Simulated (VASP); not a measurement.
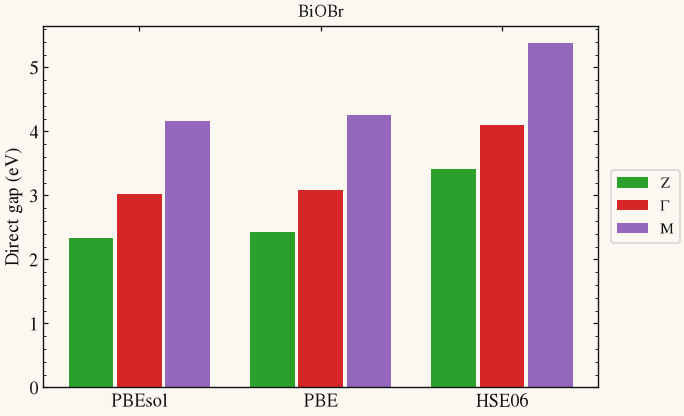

Direct gap at each named k point, by several methods on one cell of BiOBr, space group P4/nmm, 6 atoms in the cell; a = 3.908 Å, c = 8.235 Å (tetragonal axes). All runs are without spin-orbit coupling and carry no moments. The cell is at 4 GPa in PBE. The smallest gap is indirect or lies off these points.

```csv
method,program,Z (eV),Γ (eV),M (eV)
PBEsol,VASP,2.33,3.02,4.17
PBE,VASP,2.43,3.09,4.26
HSE06,VASP,3.41,4.10,5.38
```

Estimate the PBE0 values. It was run as: PBE0, VASP PAW PBE potentials, release 64 (Bi_d, Br, O), 4×4×2 k mesh, 520 eV cutoff, Gaussian smearing of 0.03 eV (VASP 6.6.1).

PBE0 keeps the long-range exact exchange that HSE06 screens off, so it lies above HSE06, here by 0.67 eV at Z. PBE0 gives 4.08 eV at Z, 4.79 eV at Γ and 6.07 eV at M, which is +1.65 eV from PBE at Z.

Does PBE0 open these direct gaps by one amount over PBE?

The shifts are +1.65 eV at Z, +1.70 eV at Γ and +1.81 eV at M, and at points that aren't plotted +1.72 eV (X), +1.69 eV (R) and +2.06 eV (A): over the named points that both runs hold, a spread of 0.41 eV on a mean of 1.77 eV, so one shift describes them only roughly.

How do the methods rank at Z?

From low to high: PBEsol 2.33, PBE 2.43, HSE06 3.41, PBE0 4.08 eV.

Settings. PBEsol: VASP PAW PBE potentials, release 64 (Bi_d, Br, O), 8×8×4 k mesh, 600 eV cutoff, Gaussian smearing of 0.03 eV (VASP). PBE: VASP PAW PBE potentials, release 64 (Bi_d, Br, O), 4×4×2 k mesh, 520 eV cutoff, Gaussian smearing of 0.03 eV (VASP 6.6.1). HSE06: VASP PAW PBE potentials, release 64 (Bi_d, Br, O), 4×4×2 k mesh, 520 eV cutoff, Gaussian smearing of 0.03 eV (VASP).

These are four of the 5 methods that were run on this cell. Spin-orbit coupling is left out, which matters for Bi and Br. The cell was derived from a database entry in an earlier step, so it needn't be the measured one. PBEsol, HSE06 and PBE0: the PAW data sets were made with another functional. HSE06 and PBE0: the k mesh is thin for exact exchange. Over all k points computed the smallest gap is 2.11 eV in PBEsol, 2.33 eV in PBE, 3.27 eV in HSE06 and 3.93 eV in PBE0.

Wall times with 6 atoms in the input: PBE band structure, 25 s; PBEsol cell relaxation, 3 min; PBE0 band structure, 20 min; HSE06 band structure, 22 min. They ran on 4 MPI ranks of AMD EPYC 7R13 (Zen 3). Launch command: `mpirun -np 4 vasp_std > vasp.out`. Each time covers all that its run computed. The hosts were shared with other jobs, which can slow a run.
